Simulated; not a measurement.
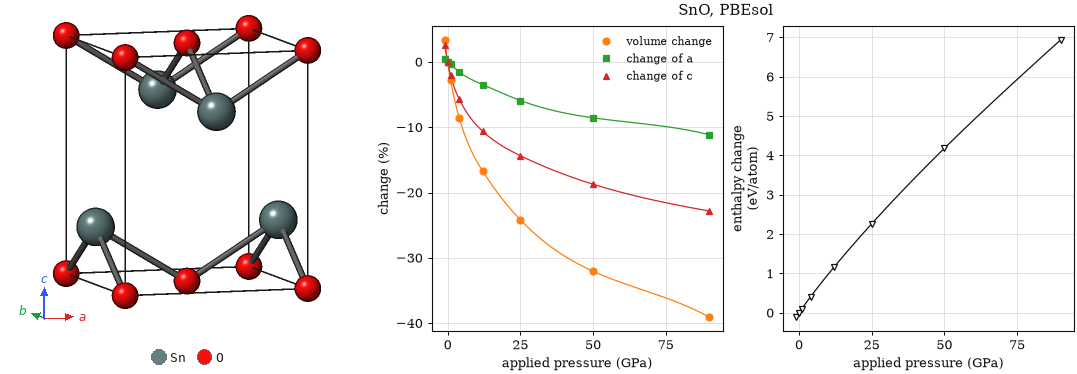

The plot gives the computed volume change, change of a, change of c and enthalpy change against applied pressure for SnO, space group P4/nmm (No. 129). The conventional cell is drawn beside the plot.

Starting cell:
```xyz
4
Lattice="3.8053 0.0000 0.0000 0.0000 3.8053 0.0000 0.0000 0.0000 4.7534" Properties=species:S:1:pos:R:3 pbc="T T T"
Sn    0.0000    1.9026    1.1522
Sn    1.9026    0.0000    3.6012
O     1.9026    1.9026    0.0000
O     0.0000    0.0000    0.0000
```

Method: volume, enthalpy and cell of a crystal along a series of hydrostatic pressures at zero temperature, keeping its symmetry; changes are against the given cell; the k mesh follows the cell and the gap; plane waves with PAW datasets, Γ-centred k mesh; energies extrapolated to zero smearing. Level: PBEsol, no spin polarisation.

```csv
setting,value
wave cutoff,420 eV
occupations,Gaussian
k mesh at zero pressure,12×12×10
smearing width at zero pressure,0.1 eV
```

The change of b equals the change of a.

**What does the volume change do across the range?**

It falls from 3.38 % at applied pressure −1 GPa to −39.08 % at 90 GPa.

**What does the change of a do across the range?**

It falls from 0.40 % at applied pressure −1 GPa to −11.15 % at 90 GPa.

Caveats: a crossing between the sampled k points may be missed; far from the equilibrium volume.

The computed values:

```json
{"applied pressure (GPa)": "-1", "volume change (%)": "3.38", "change of a (%)": "0.40", "change of c (%)": "2.56", "enthalpy change (eV/atom)": "-0.11"}
{"applied pressure (GPa)": "0", "volume change (%)": "0.00", "change of a (%)": "0.00", "change of c (%)": "0.00", "enthalpy change (eV/atom)": "0.00"}
{"applied pressure (GPa)": "1", "volume change (%)": "-2.74", "change of a (%)": "-0.37", "change of c (%)": "-2.02", "enthalpy change (eV/atom)": "0.11"}
{"applied pressure (GPa)": "4", "volume change (%)": "-8.59", "change of a (%)": "-1.52", "change of c (%)": "-5.73", "enthalpy change (eV/atom)": "0.41"}
{"applied pressure (GPa)": "12", "volume change (%)": "-16.68", "change of a (%)": "-3.46", "change of c (%)": "-10.60", "enthalpy change (eV/atom)": "1.16"}
{"applied pressure (GPa)": "25", "volume change (%)": "-24.18", "change of a (%)": "-5.91", "change of c (%)": "-14.36", "enthalpy change (eV/atom)": "2.26"}
{"applied pressure (GPa)": "50", "volume change (%)": "-32.05", "change of a (%)": "-8.56", "change of c (%)": "-18.73", "enthalpy change (eV/atom)": "4.18"}
{"applied pressure (GPa)": "90", "volume change (%)": "-39.08", "change of a (%)": "-11.15", "change of c (%)": "-22.84", "enthalpy change (eV/atom)": "6.94"}
```

Timing: 8 timed runs behind this (inputs of 4 atoms) needed 37 s to 2.6 min of wall time each (median 2.1 min), on one thread of Arm Neoverse V1 or Arm Neoverse V2. For example: PBEsol cell relaxation, 37 s. Launch command: `dft run input.yaml --threads 1 --pin off --max-ram 2560MiB --backend cpu --events-out ev --progress --plain --runs-dir out`. The hosts were shared with other jobs. The program was a development build.
